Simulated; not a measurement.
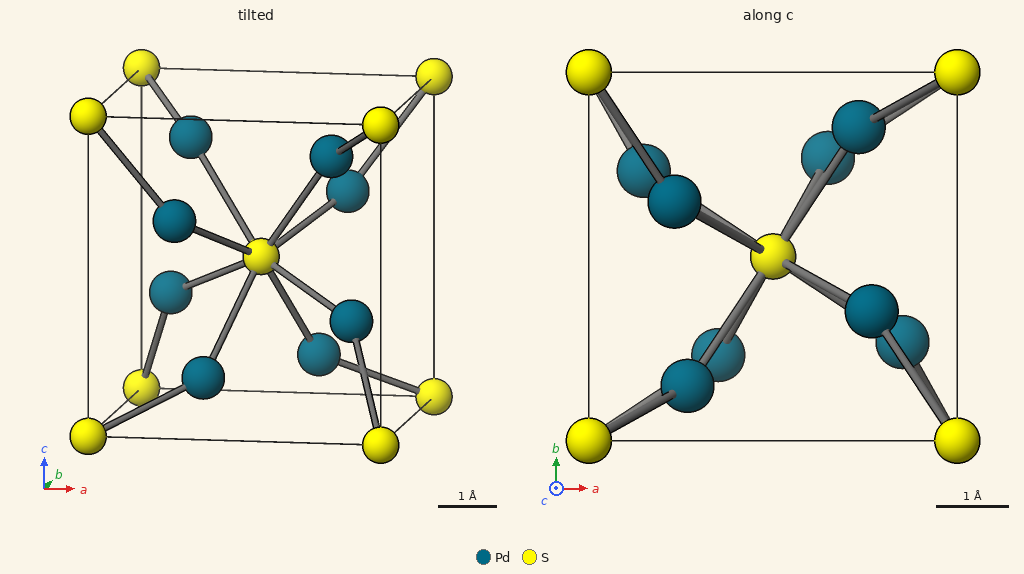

The image is a ball-and-stick drawing of a crystal, viewed slightly off an axis and along the c axis. Atoms at the boundary of the conventional unit cell (the box) are drawn once for each face, edge or corner they touch. Cell: a = 5.18 Å, b = 5.18 Å, c = 5.66 Å, α = 90.00°, β = 90.00°, γ = 90.00°.

It goes back to a structure listed in the Materials Project. Earlier steps of the study may have refined or changed the cell and positions. It was run through an electronic-structure code as a DFT input.

Q: Explain the picture.

A: The solid is Pd₄S. The symmetry is that of P-42_1c (No. 114), on a primitive tetragonal lattice. The cell comprises 2 formula units: 8 Pd, 2 S. Pd is linked to two S in a bent arrangement at about 2.4 to 2.5 Å. Each S is bonded to eight Pd at about 2.4 to 2.5 Å. Some metal-metal contacts may not be counted. The bonds build a three-dimensional framework.

Method used: DFT r2SCAN, scalar-relativistic, plane waves, PAW. It ran with an energy cutoff of 500 eV, an 8×8×8 k-point grid, Gaussian smearing of 0.1 eV, no spin polarisation.

Q: How large a gap does the method give, if there is one?

A: No gap: in this calculation bands cross the Fermi level.

Q: List the Bader charges.

A: Pd +0.09 e; S -0.35 e.

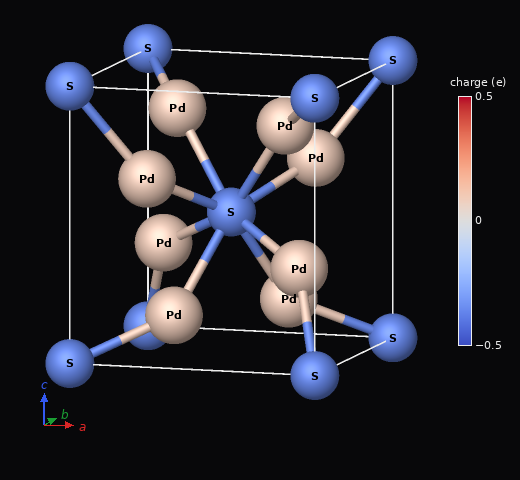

The atoms coloured by those charges. The run's cell of 10 atoms is drawn.

Q: Do the forces and the stress vanish for this geometry?

A: No. The largest force is 0.04 eV/Å, on Pd. The pressure is -3.1 GPa, so the cell would contract.

Timing: the r2SCAN single point behind this (10 atoms in its input) took 11 min (wall time) on one thread of Intel Xeon at 2.7 GHz, with a peak memory of 1.9 GiB. Launch command: `dft run input.yaml --threads 1 --pin off --max-ram 2560MiB --backend cpu --events-out ev --progress --plain --runs-dir out`. The host was shared, and the program was a development build.
